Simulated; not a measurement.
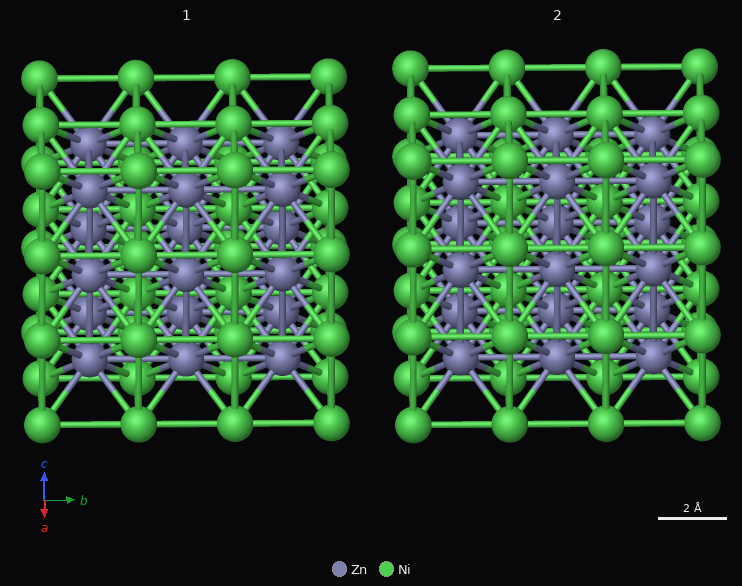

Two geometries of a crystal of ZnNi (set up in Pm-3m): one is the relaxed structure, the other was perturbed away from it. A ball-and-stick model of the cell of the calculation, repeated 2 × 3 × 3 with one cell outlined, seen from a free direction.

Computed with an electronic-structure code, DFT r2SCAN, scalar-relativistic, plane waves, PAW. (plane-wave cutoff 500 eV; k-point mesh 18 × 18 × 18; occupations gaussian; smearing width 0.1 eV; collinear spin)

> Which is the distorted one, and what does the distortion cost?

Structure 2 is the perturbed one. Strain along c alone, +4.0 %, is applied. Symmetry leaves the atoms no freedom, so this is a single point. It costs 9.4 meV per atom. Pressure: 0.0 GPa before, −6.1 GPa after. The principal stresses (compression positive) are −5.6 GPa along c and −6.4 GPa across it. All forces vanish by symmetry. The absolute magnetisation per cell goes from 0.23 to 0.14 μB (net moment 0.19 and 0.11 μB). Among the bonded contacts that change: Zn–Zn 2.850 → 2.850 to 2.964 Å, Ni–Ni 2.850 → 2.850 to 2.964 Å, Ni–Zn 2.468 → 2.501 Å. The space group (tolerance 0.01 Å) goes from Pm-3m (No. 221) to P4/mmm (No. 123).

Of two of the runs behind this (r2SCAN single point; inputs of 2 atoms), the shorter took 51 s of wall time and the longer 2.3 min, on one thread of Arm Neoverse V2. Launch command: `dft run input.yaml --threads 1 --pin off --max-ram 2560MiB --backend cpu --events-out ev --progress --plain --runs-dir out`. The hosts were shared, so the times are rough. The program was a development build.
